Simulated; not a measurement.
Read the following structure.

```xyz
4
Lattice="3.2795 0.0000 0.0000 -1.6397 2.8401 0.0000 0.0000 0.0000 5.2937" Properties=species:S:1:pos:R:3 pbc="T T T"
Zn    0.0000    1.8934    0.0080
Zn    1.6397    0.9467    2.6548
O     0.0000    1.8934    2.0147
O     1.6397    0.9467    4.6616
```

Question: Interpret the file: composition, symmetry and coordination.

Answer: This is ZnO. The lattice is primitive hexagonal and the space group P6_3mc (No. 186). In terms of structure types, this is wurtzite. Cell content 2 Zn, 2 O; Z = 2. Zn is linked to four O in a tetrahedral arrangement at 2.00 to 2.01 Å. Around each O lie four Zn in a tetrahedral arrangement at 2.00 to 2.01 Å. The bonds build a three-dimensional framework.

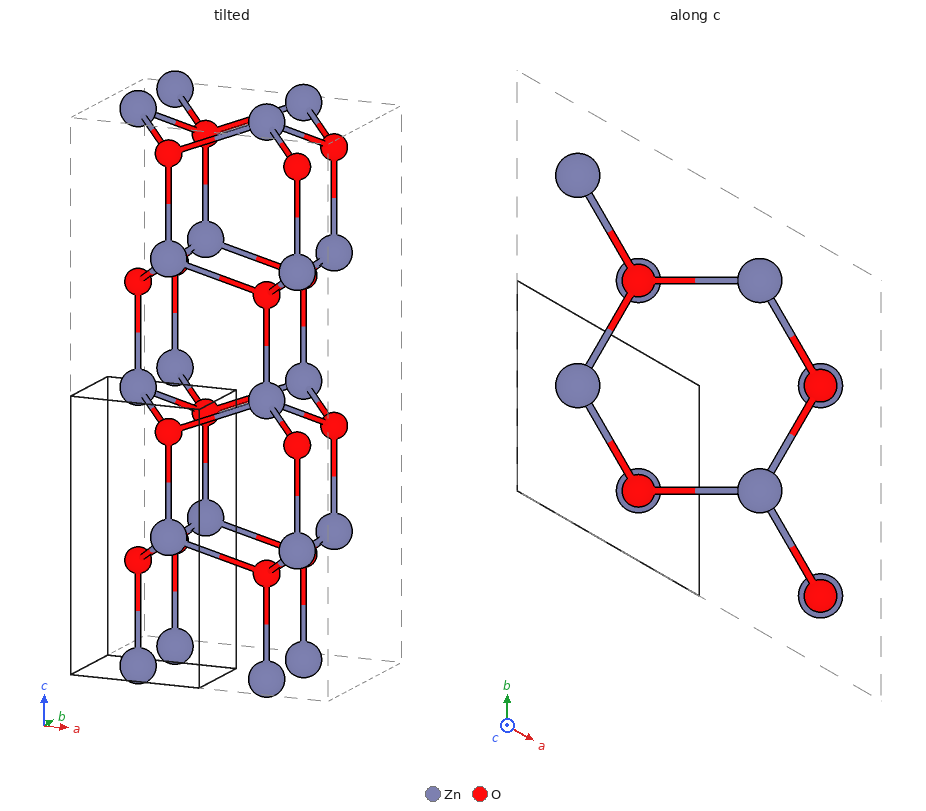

Ball-and-stick model, viewed slightly off an axis and along the c axis. One conventional unit cell is drawn solid; the view covers 2×2×2 cells.

It goes back to a measured structure from the Crystallography Open Database. It is drawn as it came out of a relaxation with the program, DFT PBE, scalar-relativistic, plane waves, PAW.

Cost: a run of the PBE cell relaxation behind this (4 atoms in its input) took 83 s (wall time) on one thread of Intel Xeon at 2.5 GHz (Skylake/Cascade Lake), with a peak memory of 0.41 GiB. The host was shared, so the time is rough. The program was a development build.
